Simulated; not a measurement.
# Two runs on ZrN

System: ZrN (Fm-3m, 2 atoms in the cell).
Method of run 1: DFT PBEsol, scalar-relativistic, plane waves, PAW, no spin polarisation.

The structure derives from an entry of the Crystallography Open Database. Text and figures count atoms from 1; the logs count them from 0 in places.

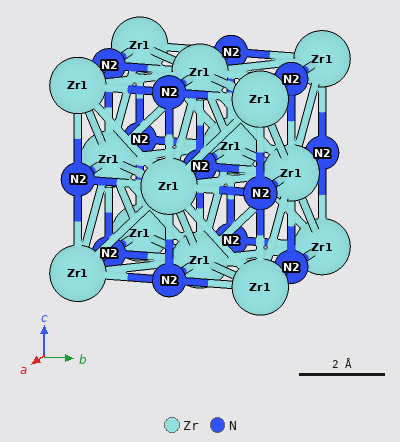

The structure as given in the input (ball-and-stick view of the cell 4 times as large as that of the calculation, set on its symmetry axes, seen slightly off an axis; atoms are numbered from 1 in the order of the input). Near neighbours in the crystal (not all of them lie inside the picture): Zr has 6 N at 2.27 Å and 12 Zr at 3.21 Å; N has 6 Zr at 2.27 Å.

The input, run 1:
```yaml
crystal:
  lattice:
    - [0.0, 2.2683089169, 2.2683089169]
    - [2.2683089169, 0.0, 2.2683089169]
    - [2.2683089169, 2.2683089169, 0.0]
  atoms:
    - { symbol: Zr, position: [0.0, 0.0, 0.0] }
    - { symbol: "N", position: [0.5, 0.5, 0.5] }
basis:
  ecutwfc: 420
kpoints:
  mp_grid: { grid: [16, 16, 16] }
hamiltonian:
  xc: pbesol
scf:
  occupations: { method: gaussian, width: 0.1 }
output:
  forces: true
  stress: true
  eigenvalues: true
```

Command:
```bash
dft run input.yaml --threads 1 --pin off --max-ram 1331MiB --backend cpu --events-out ev --progress --plain --runs-dir out
```

Hardware: 1 thread of an x86-64 CPU, shared host.

Output, shortened to warnings, some set-up lines, iterations and results (run 1):
```
Basis set: ecut = 420 eV, 459 PW (Γ), exchange–correlation on 48×48×48 points (8 copies of the dense FFT grid, shifted against one another)
Symmetry: 48 space group operations
k-points: 145 of 4096
Initial density: superposition of atomic densities (neutral atoms: chi_scale 0, normalization atom), corrected by the library's trained network
[...]
SCF iter   1: F=—  HF=-4510.982916 eV  |F-HF|=—  |Δ(HF+E_count)|=         —  Δρ=1.16e-2  dr2=3.16e-2  ethr=1.77e-3  ⟨swp⟩=5.0  Hψ=9135  notcnv=0
SCF iter   2: F=—  HF=-4510.977731 eV  |F-HF|=—  |Δ(HF+E_count)|=   5.19e-3  Δρ=6.54e-3  dr2=1.12e-2  ethr=1.86e-4  ⟨swp⟩=1.0  Hψ=3045  notcnv=0
SCF iter   3: F=—  HF=-4510.975229 eV  |F-HF|=—  |Δ(HF+E_count)|=   2.50e-3  Δρ=6.46e-4  dr2=5.14e-5  ethr=6.60e-5  ⟨swp⟩=2.0  Hψ=2273  notcnv=0  defer=1
SCF iter   4: F=—  HF=-4510.975211 eV  |F-HF|=—  |Δ(HF+E_count)|=   1.73e-5  Δρ=8.91e-5  dr2=1.80e-6  ethr=3.03e-7  ⟨swp⟩=2.1  Hψ=2915  notcnv=0  defer=1
SCF iter   5: F=-4510.975211 eV  HF=-4510.975211 eV  |F-HF|=8.31e-9  |Δ(HF+E_count)|=   3.51e-7  Δρ=1.11e-5  dr2=1.58e-8  ethr=1.06e-8  ⟨swp⟩=2.8  Hψ=2862  notcnv=0  defer=1
SCF iter   6: F=-4510.975211 eV  HF=-4510.975211 eV  |F-HF|=5.46e-12  |Δ(HF+E_count)|=   4.35e-9  Δρ=8.65e-7  dr2=5.92e-11  ethr=9.32e-11  ⟨swp⟩=3.2  Hψ=6752  notcnv=0
SCF 1 converged in 6 iterations: F = -4510.975211 eV  dr2 = 5.92e-11
SCF converged after 6 iterations
Free energy (F): -4510.975211 eV
Harris-Foulkes:  -4510.975211 eV  (|F-HF|=5.46e-12)
Internal energy: -4510.971507 eV  (E = F + TS)
E sigma→0 (E₀):  -4510.973359 eV
Entropy (-TS):   -0.003704 eV (-1.852 meV/atom)
Fermi energy:    18.117410 eV
--- Per-component energies (eV) ---
  E_band       = -17.419985
  E_kinetic    = 468.983380
  E_local      = -604.710209  (includes V_loc(G=0)·N_el)
  E_nonlocal   = 124.954361
  E_hartree    = 181.781595
  E_xc         = -223.073600
  E_vxc        = -270.481254  (∫ρ·V_xc dr)
  E_paw        = -3021.856507  (= ΣΔE_a)
  E_vpaw       = -99.729684  (= ΣTr[D̂ρ^β])
  E_aug_tail   = 0.000115  (compensation charges beyond the density's cutoff)
  E_ewald      = -1437.244461
  E_core_change = 0.193819  (= ΣΔE_core)
  E_smearing   = -0.003704  (= −TS)
  E_closure    = -0.000000  (closes the sum)
  Σ components = -4510.975211   (vs F -4510.975211, Δ=0.00e0)
--- Forces (eV/Å), atoms counted from 1 ---
  atom   1  Zr    -0.00000000     0.00000000     0.00000000
  atom   2  N      0.00000000    -0.00000000    -0.00000000
  max |Σ_I F_I| component: 9.01e-30 eV/Å
--- Stress (GPa, compression-positive) ---
        2.827326      -0.000000      -0.000000
        0.000000       2.827326       0.000000
       -0.000000      -0.000000       2.827326
  P = ⅓ Tr σ = 2.8273 GPa (28.273 kbar)
```

For run 2 the input was changed thus:
```diff
+  hubbard: { sites: [{ species: Zr, l: d, u_eff: 5.0 }], double_counting: fll }
+  convergence: { dr2_threshold: 1.0e-06 }
```

Predict how the results change.

The total energies belong to different models, so their difference says nothing on which is more stable or more accurate. The pressure goes from 2.83 to 9.37 GPa. The number of SCF iterations is the same.

Output, shortened to warnings, some set-up lines, iterations and results (run 2):
```
Warning: scf.convergence.dr2_threshold = 1e-6 eV is looser than this run's default, which is 1e-7 eV or tighter. The error in the forces grows as the threshold's square root, so leave the key out unless less accurate forces are enough
Warning: output.stress: scf.convergence.dr2_threshold = 1e-6 eV is looser than the 2e-10 eV advised for a printed stress (1e-10 eV for each atom of the cell: 2). What an SCF threshold leaves in a stress goes as its square root, and in the free energy as the threshold itself, and one threshold admits the most on a small cell: of the crystals measured, under no hybrid functional and no lock of the …
Basis set: ecut = 420 eV, 459 PW (Γ), exchange–correlation on 48×48×48 points (8 copies of the dense FFT grid, shifted against one another)
Symmetry: 48 space group operations
k-points: 145 of 4096
Initial density: superposition of atomic densities (chi_scale 0.1, normalization cell, long waves kept (reshape's long-wave potential 0.00 eV rms))
[...]
SCF iter   1: F=—  HF=-4506.141632 eV  |F-HF|=—  |Δ(HF+E_count)|=         —  Δρ=6.92e-2  dr2=1.56e0  ethr=3.10e-3  ⟨swp⟩=5.0  Hψ=9099  notcnv=0
SCF iter   2: F=—  HF=-4505.865377 eV  |F-HF|=—  |Δ(HF+E_count)|=   2.76e-1  Δρ=2.99e-2  dr2=1.25e-1  ethr=3.10e-3  ⟨swp⟩=2.3  Hψ=4050  notcnv=0  defer=47
SCF iter   3: F=—  HF=-4505.894080 eV  |F-HF|=—  |Δ(HF+E_count)|=   2.87e-2  Δρ=1.03e-2  dr2=1.17e-2  ethr=7.36e-4  ⟨swp⟩=2.0  Hψ=2804  notcnv=0  defer=47
SCF iter   4: F=—  HF=-4505.903823 eV  |F-HF|=—  |Δ(HF+E_count)|=   9.74e-3  Δρ=8.30e-4  dr2=6.04e-5  ethr=6.88e-5  ⟨swp⟩=2.2  Hψ=2527  notcnv=0  defer=47
SCF iter   5: F=—  HF=-4505.903878 eV  |F-HF|=—  |Δ(HF+E_count)|=   5.51e-5  Δρ=2.32e-4  dr2=1.31e-5  ethr=3.55e-7  ⟨swp⟩=2.1  Hψ=3138  notcnv=0  defer=47
SCF iter   6: F=-4505.903878 eV  HF=-4505.903878 eV  |F-HF|=1.18e-7  |Δ(HF+E_count)|=   1.32e-7  Δρ=2.37e-5  dr2=1.53e-7  ethr=5.88e-9  ⟨swp⟩=5.3  Hψ=9057  notcnv=0
SCF 1 converged in 6 iterations: F = -4505.903878 eV  dr2 = 1.53e-7
SCF converged after 6 iterations
Free energy (F): -4505.903878 eV
Harris-Foulkes:  -4505.903878 eV  (|F-HF|=1.18e-7)
Internal energy: -4505.900693 eV  (E = F + TS)
E sigma→0 (E₀):  -4505.902286 eV
Entropy (-TS):   -0.003185 eV (-1.593 meV/atom)
Fermi energy:    18.944842 eV
--- Per-component energies (eV) ---
  E_band       = -14.429725
  E_kinetic    = 469.751831
  E_local      = -604.512036  (includes V_loc(G=0)·N_el)
  E_nonlocal   = 124.380395
  E_hartree    = 181.651526
  E_xc         = -223.386733
  E_vxc        = -270.865302  (∫ρ·V_xc dr)
  E_hubbard    = 4.988054  (on-site DFT+U / exact-exchange correction)
  E_vhub       = 3.086630  (the Hubbard potential's part of the band-sum identity)
  E_paw        = -3021.723205  (= ΣΔE_a)
  E_vpaw       = -99.575866  (= ΣTr[D̂ρ^β])
  E_aug_tail   = 0.000116  (compensation charges beyond the density's cutoff)
  E_ewald      = -1437.244461
  E_core_change = 0.193819  (= ΣΔE_core)
  E_smearing   = -0.003185  (= −TS)
  E_closure    = -0.000000  (closes the sum)
  Σ components = -4505.903878   (vs F -4505.903878, Δ=0.00e0)
--- Forces (eV/Å), atoms counted from 1 ---
  atom   1  Zr    -0.00000000     0.00000000    -0.00000000
  atom   2  N      0.00000000     0.00000000     0.00000000
  max |Σ_I F_I| component: 5.92e-30 eV/Å
--- Stress (GPa, compression-positive) ---
        9.373023       0.000000      -0.000000
        0.000000       9.373023      -0.000000
       -0.000000       0.000000       9.373023
  P = ⅓ Tr σ = 9.3730 GPa (93.730 kbar)
Occupation matrices written to [file]
```

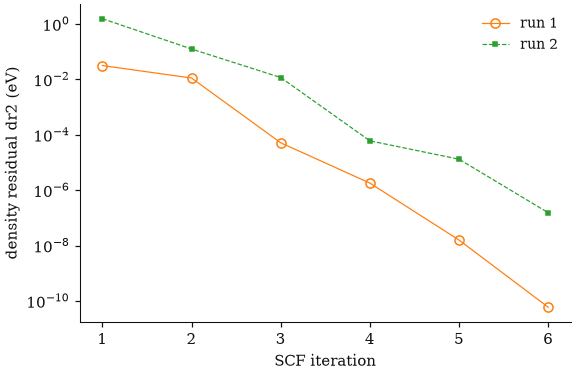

Convergence of the two runs: density residual dr2 against the SCF iteration. Run 1 takes 6 iterations in all, and run 2 takes 6.

The two runs side by side:

| quantity | run 1 | run 2 |
| --- | --- | --- |
| outcome | converged | converged |
| free energy per atom (eV) | −2255.4876 | −2252.9519 |
| energy per atom, smearing taken to zero (eV) | −2255.4867 | −2252.9511 |
| gap on the mesh (eV) | 0.00 | 0.00 |
| pressure (GPa) | 2.83 | 9.37 |
| largest force (eV/Å) | 0.000 | 0.000 |
| SCF iterations | 6 | 6 |
| irreducible k-points | 145 | 145 |
| plane waves at Γ | 459 | 459 |
| wall time (shared host) | 8.4 s | 18 s |

For both runs: The cell holds an odd number of electrons but the run has no spin polarisation. For run 2: Warnings: the SCF threshold is loose for the printed forces; the SCF threshold is looser than advised for the printed stress. The cell is under a pressure of 9.4 GPa at this level, so it is not at its volume of zero pressure.
